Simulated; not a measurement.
# Energy of SnO2 along a shift of atoms along one path

System: SnO2 (6 atoms in the cell).
Method: DFT r2SCAN, scalar-relativistic, plane waves, PAW, no spin polarisation.

The 5 runs differ only in the geometry, by a shift of atoms along one path in a fixed cell. The shift s is measured from run 3: Sn1 moves along the Cartesian direction (0.00, 0.00, −1.00). The structure derives from an entry of the Crystallography Open Database.

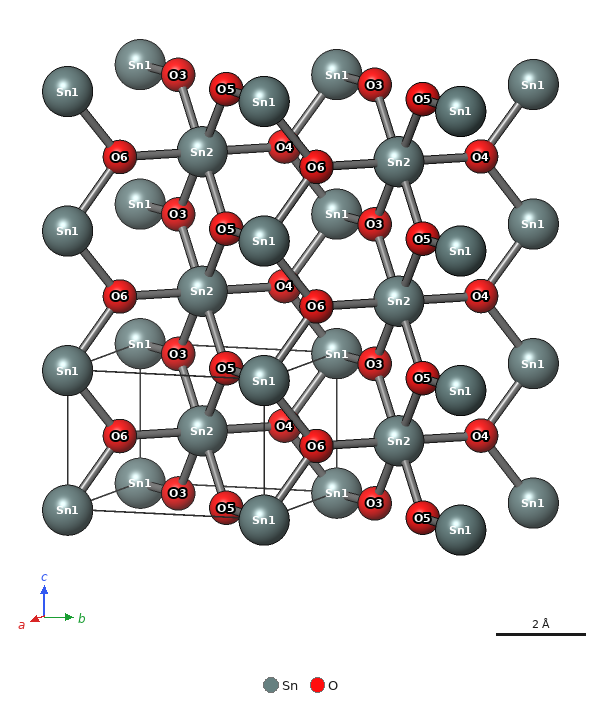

Figure 1. The structure of run 3 (ball-and-stick view of the cell of the calculation, repeated 1 × 2 × 3, seen slightly off an axis; atoms are numbered from 1 in the order of the input). An atom can appear more than once, as a periodic image.

### Input of run 3
```yaml
crystal:
  lattice:
    - [4.7602164773, 0.0, 0.0]
    - [0.0, 4.7602164773, 0.0]
    - [0.0, 0.0, 3.2005650988]
  atoms:
    - { symbol: Sn, position: [0.0, 0.0, -0.0078111206] }
    - { symbol: Sn, position: [0.5, 0.5, 0.5] }
    - { symbol: O, position: [0.3058934984, 0.3058934984, 0.0] }
    - { symbol: O, position: [0.1941065016, 0.8058934984, 0.5] }
    - { symbol: O, position: [0.6941065016, 0.6941065016, 0.0] }
    - { symbol: O, position: [0.8058934984, 0.1941065016, 0.5] }
basis:
  ecutwfc: 500
kpoints:
  mp_grid: { grid: [6, 6, 8] }
hamiltonian:
  xc: r2scan
scf:
  occupations: { method: gaussian, width: 0.05 }
output:
  forces: true
  stress: true
  eigenvalues: true
```

Command:
```bash
dft run input.yaml --threads 1 --pin off --max-ram 2560MiB --backend cpu --events-out ev --progress --plain --runs-dir out
```

Run 2 differs from it as follows:
```diff
-    - { symbol: Sn, position: [0.0, 0.0, -0.0078111206] }
+    - { symbol: Sn, position: [0.0, 0.0, 0.0156222412] }
```

### Results, with one run withheld

| run | shift s of Sn1 (Å) | free energy per atom, from the lowest run given (meV) | pressure (GPa) | gap on the mesh (eV) | force along the path (eV/Å) |
| --- | --- | --- | --- | --- | --- |
| 1 | −0.1250 | 15.64 | 0.82 | 1.77 | 2.022 |
| 2 | −0.0750 | ? | ? | ? | ? |
| 3 | 0.0000 | 0.00 | 0.04 | 1.77 | −0.495 |
| 4 | 0.0500 | 8.30 | 0.45 | 1.77 | −1.502 |
| 5 | 0.0625 | 11.70 | 0.62 | 1.77 | −1.760 |

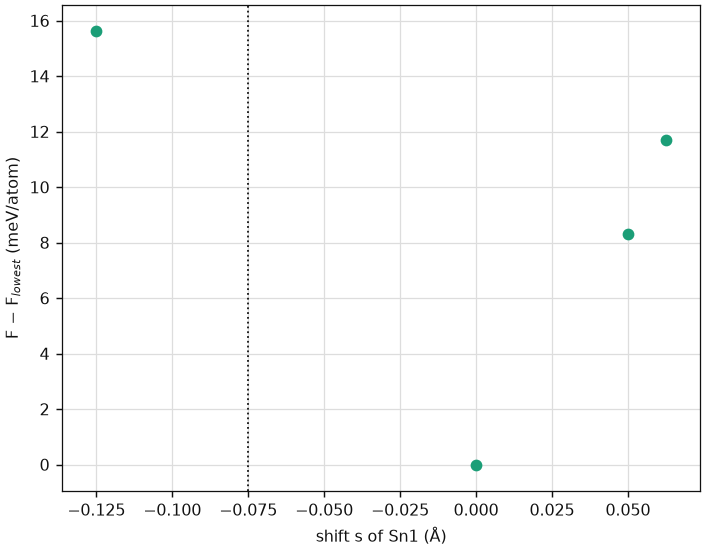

Figure 2. Free energy per atom of the runs given; the dotted line marks run 2.

Estimate the energy of run 2 from the others.

A quadratic polynomial in the coordinate, fitted to the 4 runs given, misses them by at most 0.01 meV per atom. With x = s + 0.0031, it reads F = −0.24462 + 72.701 x + 1665.4 x² (meV per atom). At run 2 it gives 3.14 meV per atom, and the run itself gives 3.10. The slope of the fit gives a force −dF/ds of 1.001 eV/Å along the path (summed over the atoms that move), and the printed forces give 0.995 eV/Å. The fit has its minimum at s = −0.0249 Å.

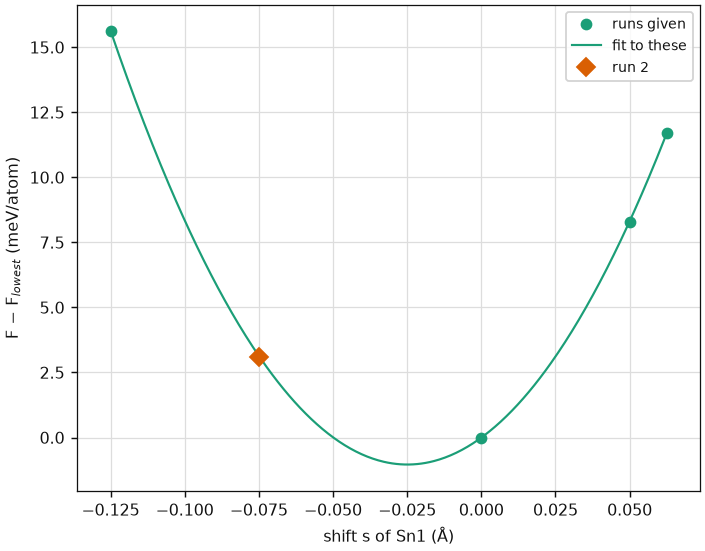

Figure 3. The fit and the withheld run.

### Output, shortened to warnings, some set-up lines, iterations and results (run 2)
```
Basis set: ecut = 500 eV, 1867 PW (Γ), exchange–correlation on 144×144×96 points (64 copies of the dense FFT grid, shifted against one another)
Symmetry: 4 space group operations
k-points: 65 of 288 (time reversal used)
Initial density: superposition of atomic densities (neutral atoms: chi_scale 0, normalization atom), corrected by the library's trained network
[...]
SCF iter   1: F=—  HF=-14352.299733 eV  |F-HF|=—  |Δ(HF+E_count)|=         —  Δρ=1.03e-2  dr2=5.60e-2  dr2_τ=2.70e-1  ethr=1.77e-3  ⟨swp⟩=6.1  Hψ=9128  notcnv=0  defer=11
SCF iter   2: F=—  HF=-14352.404024 eV  |F-HF|=—  |Δ(HF+E_count)|=   1.04e-1  Δρ=6.12e-3  dr2=1.49e-2  dr2_τ=9.96e-4  ethr=1.08e-4  ⟨swp⟩=2.0  Hψ=3913  notcnv=0  defer=117
SCF iter   3: F=—  HF=-14352.403068 eV  |F-HF|=—  |Δ(HF+E_count)|=   9.56e-4  Δρ=8.23e-4  dr2=4.60e-4  dr2_τ=9.97e-5  ethr=2.87e-5  ⟨swp⟩=1.0  Hψ=1963  notcnv=0  defer=52
SCF iter   4: F=—  HF=-14352.403154 eV  |F-HF|=—  |Δ(HF+E_count)|=   8.57e-5  Δρ=2.82e-4  dr2=4.16e-5  dr2_τ=4.29e-6  ethr=8.84e-7  ⟨swp⟩=2.1  Hψ=2964  notcnv=0  defer=52
SCF iter   5: F=—  HF=-14352.403161 eV  |F-HF|=—  |Δ(HF+E_count)|=   7.18e-6  Δρ=1.21e-4  dr2=1.22e-5  dr2_τ=7.24e-7  ethr=8.00e-8  ⟨swp⟩=2.0  Hψ=3008  notcnv=0  defer=52
SCF iter   6: F=—  HF=-14352.403158 eV  |F-HF|=—  |Δ(HF+E_count)|=   2.74e-6  Δρ=5.72e-5  dr2=2.51e-6  dr2_τ=7.56e-8  ethr=2.35e-8  ⟨swp⟩=2.2  Hψ=3515  notcnv=0  defer=52
SCF iter   7: F=-14352.403158 eV  HF=-14352.403158 eV  |F-HF|=1.68e-8  |Δ(HF+E_count)|=   6.28e-7  Δρ=7.45e-6  dr2=3.67e-8  dr2_τ=2.09e-9  ethr=1.92e-10  ⟨swp⟩=8.2  Hψ=9995  …
SCF 1 converged in 7 iterations: F = -14352.403158 eV  dr2 = 3.67e-8
SCF converged after 7 iterations
Free energy (F): -14352.403158 eV
Harris-Foulkes:  -14352.403158 eV  (|F-HF|=1.68e-8)
Internal energy: -14352.403158 eV  (E = F + TS)
E sigma→0 (E₀):  -14352.403158 eV
Fermi energy:    9.761402 eV
--- Per-component energies (eV) ---
  E_band       = -165.031969
  E_kinetic    = 1085.823906
  E_local      = -2886.761137  (includes V_loc(G=0)·N_el)
  E_nonlocal   = 131.561125
  E_hartree    = 1502.614566
  E_xc         = -1035.829822
  E_vxc        = -622.705314  (∫ρ·V_xc dr)
  E_paw        = -8986.304188  (= ΣΔE_a)
  E_vpaw       = -917.486393  (= ΣTr[D̂ρ^β])
  E_aug_tail   = 0.003909  (compensation charges beyond the density's cutoff)
  E_vtau       = 39.299469  (kinetic-family band-sum trace: ∫τ·v_τ [+ j·A + Jᵃ·Aᵃ] dr)
  E_ewald      = -4164.854393
  E_core_change = 1.342876  (= ΣΔE_core)
  E_smearing   = -0.000000  (= −TS)
  E_closure    = 0.000000  (closes the sum)
  Σ components = -14352.403158   (vs F -14352.403158, Δ=0.00e0)
--- Forces (eV/Å), atoms counted from 1 ---
  atom   1  Sn    -0.00000000     0.00000000    -0.99476737
  atom   2  Sn     0.00000000    -0.00000000     0.00918533
  atom   3  O     -0.00256965    -0.00256965     0.02216072
  atom   4  O      0.04030875    -0.04030875     0.47063156
  atom   5  O      0.00256965     0.00256965     0.02216072
  atom   6  O     -0.04030875     0.04030875     0.47063156
  max |Σ_I F_I| component: 2.53e-6 eV/Å
--- Stress (GPa, compression-positive) ---
        0.136954      -0.193638      -0.000000
       -0.193638       0.136954      -0.000000
       -0.000000      -0.000000       0.314215
  P = ⅓ Tr σ = 0.1960 GPa (1.960 kbar)
```

Time and hardware: 5 timed runs behind this (r2SCAN single point; inputs of 6 atoms) took 12 to 13 s of wall time each (median 12 s), on one thread of Intel Xeon 6975P-C (Granite Rapids). The hosts were shared, so the times are rough. The program was a development build.
